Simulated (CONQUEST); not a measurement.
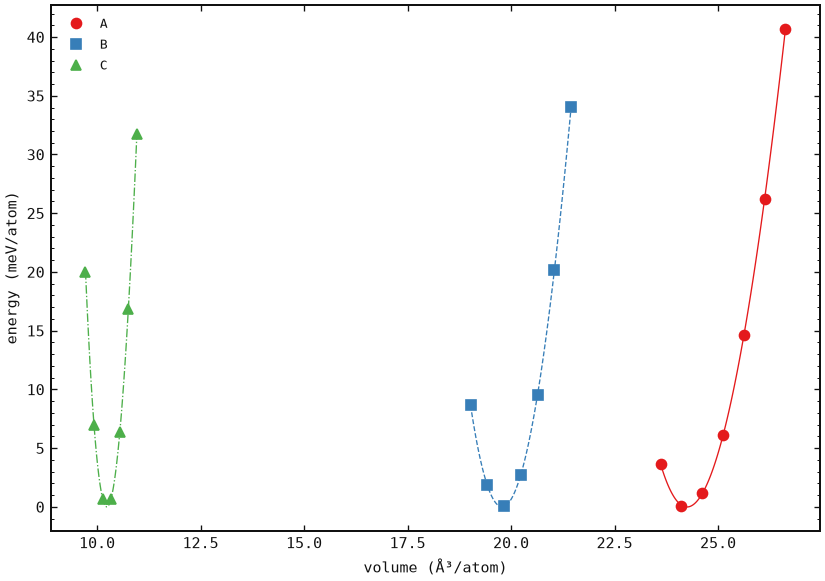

The figure shows the energy against volume, with one curve for each compound, for CdS, GaP and SiC (all in space group P6_3mc (No. 186)). The labels are replaced by letters.

How it was computed, with CONQUEST 1.3: DFT in numerical atomic orbitals with pseudopotentials, no spin polarisation; energies at scaled volumes of the given cell, shape and fractions fixed, counted from the fit's minimum, third-order Birch-Murnaghan fit. Level: LDA.

```csv
setting,value
occupations,Fermi–Dirac
smearing width,0.05 eV
potentials,PseudoDojo NC LDA
```

Which letter stands for which compound?

A: CdS; B: GaP; C: SiC.

Limits of the calculation: the atomic fractions, and in a volume scan the shape, are frozen while scaling, which makes layered, chain and framework solids too stiff.

Time and hardware: 3 timed runs behind this (LDA equation of state) took 7.9 to 9.1 min of wall time each, on one thread of Intel Xeon 6975P-C (Granite Rapids) or Intel Xeon Platinum 8488C (Sapphire Rapids). The hosts were shared, so the times are rough.
